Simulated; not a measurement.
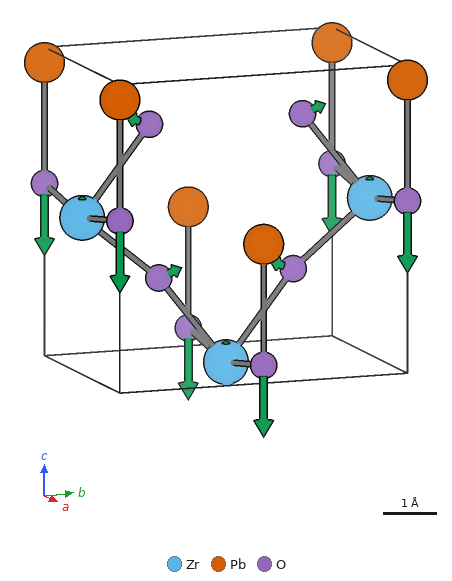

One vibrational mode of solid ZrPbO3 at the zone centre. The green arrows are the displacements of the atoms (eigenvector over the root of the mass), of arbitrary overall length and sign. A ball-and-stick model of the conventional cell (2 times the calculation's cell), seen slightly off an axis. Lengths and directions refer to the drawn axes. Only the shorter bonds are drawn.

Theory: DFT PBEsol, scalar-relativistic, plane waves, PAW.

The input:
```yaml
crystal:
  lattice:
    - [4.1154860469, 0.0, 0.0]
    - [0.0, 2.9307191455, 2.9975743557]
    - [0.0, -2.9307191455, 2.9975743557]
  atoms:
    - { symbol: Zr, position: [0.5, 0.5076828776, 0.5076828776] }
    - { symbol: Pb, position: [0.0, -0.049787711, -0.049787711] }
    - { symbol: O, position: [0.5, 0.5618582368, 0.0293263604] }
    - { symbol: O, position: [0.5, 0.0293263604, 0.5618582368] }
    - { symbol: O, position: [0.0, 0.5579202362, 0.5579202362] }
basis:
  ecutwfc: 420
kpoints:
  mp_grid: { grid: [6, 6, 6] }
hamiltonian:
  xc: pbesol
scf:
  occupations: { method: fixed }
output:
  eigenvalues: true
phonons:
  method: dfpt
  dielectric: true
  rigid_motions: translations
  eigenvectors: true
```

Command:
```bash
dft run input.yaml --threads 2 --pin off --max-ram 7168MiB --backend cpu --events-out ev --progress --plain --runs-dir out
```

Frequencies are those without the non-analytic (LO–TO) term.

Q: What mode is this, and where does it lie in the spectrum?

A: This is the A₁ mode at 37.1 meV, optical level 9 of 12, counted from below (1 lower level is imaginary, so the structure is unstable), infrared- and Raman-active by symmetry. The Pb atoms hardly move; the kinetic energy is shared as O 97 %, Zr 2 %, Pb 1 %. Its infrared intensity is 12 (D/Å)²/amu.

The PBEsol phonon run behind this needed 3.9 min on 2 threads of Arm Neoverse V2, with a peak memory of 1.3 GiB. The host was shared, and the program was a development build.
